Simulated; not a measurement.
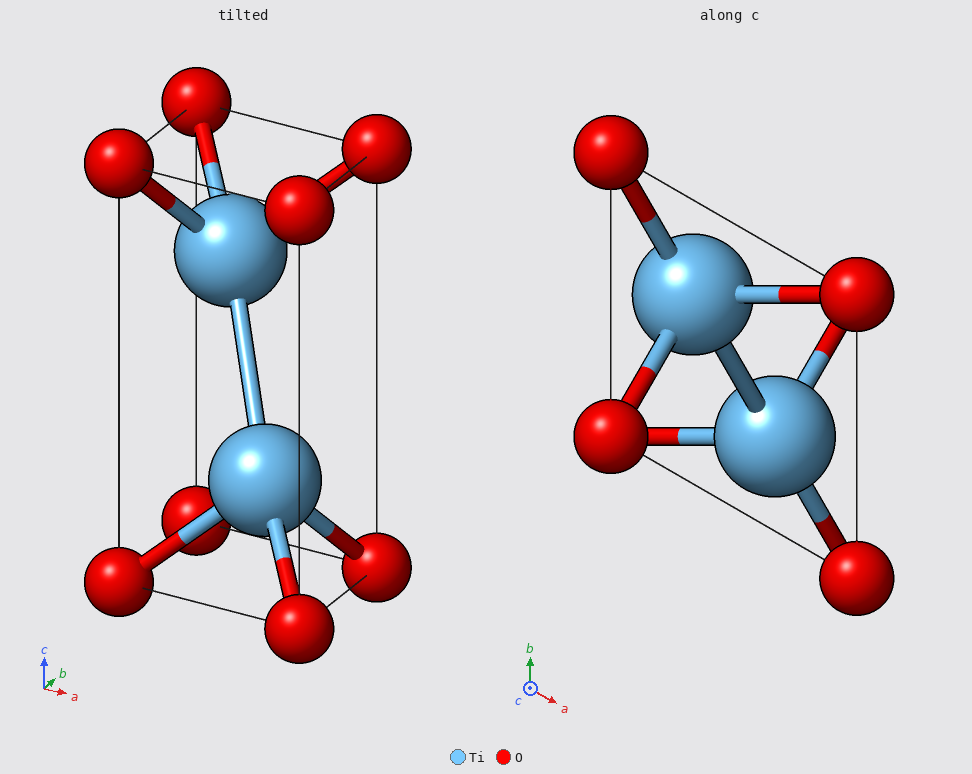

The figure gives a ball-and-stick picture of the atoms, viewed slightly off an axis and along the c axis. The edges of the conventional unit cell are marked. Cell: a = 2.95 Å, b = 2.95 Å, c = 4.81 Å, α = 90.00°, β = 90.00°, γ = 120.00°.

The model was built from a structure as deposited in the Crystallography Open Database. Earlier steps of the study may have refined or changed the cell and positions. It went into a calculation with the program.

**Caption:**

Chemical formula Ti2O. It belongs to space group P-3m1 (No. 164) and has a primitive hexagonal lattice. The cell has 3 atoms, namely 2 Ti, 1 O. Coordination numbers (contacts within bonding distance): Ti 6 and O 6. Some metal-metal contacts may not be counted.

Run with an electronic-structure code, DFT r2SCAN, scalar-relativistic, plane waves, PAW and these settings: a 500 eV plane-wave basis, an 18×18×10 k-point grid, Gaussian smearing of 0.1 eV, no spin polarisation.

**Metal or not?**

No gap: in this calculation bands cross the Fermi level.

**List the Bader charges.**

Ti +0.73 e; O -1.46 e.

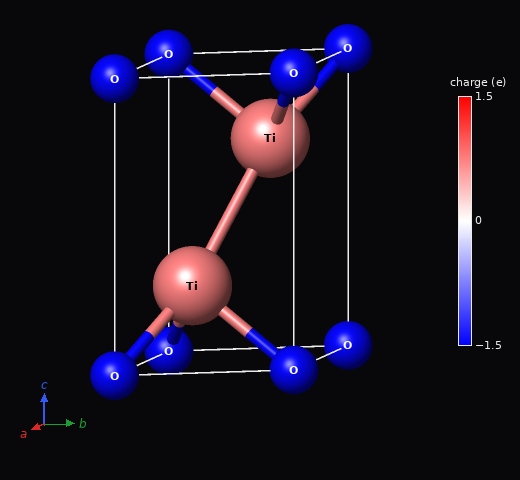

The atoms coloured by those charges. The run's cell of 3 atoms is drawn.

**Is this an equilibrium geometry for the method given?**

Yes. All forces vanish to within 0.01 eV/Å. The pressure is 0.0 GPa, close to zero.

A run of the r2SCAN single point behind this (3 atoms in its input) took 2.6 min (wall time) on one thread of Intel Xeon Platinum 8259CL (Skylake/Cascade Lake), with a peak memory of 0.94 GiB. Launch command: `dft run input.yaml --threads 1 --pin off --max-ram 2560MiB --backend cpu --events-out ev --progress --plain --runs-dir out`. The host was shared, and the program was a development build.
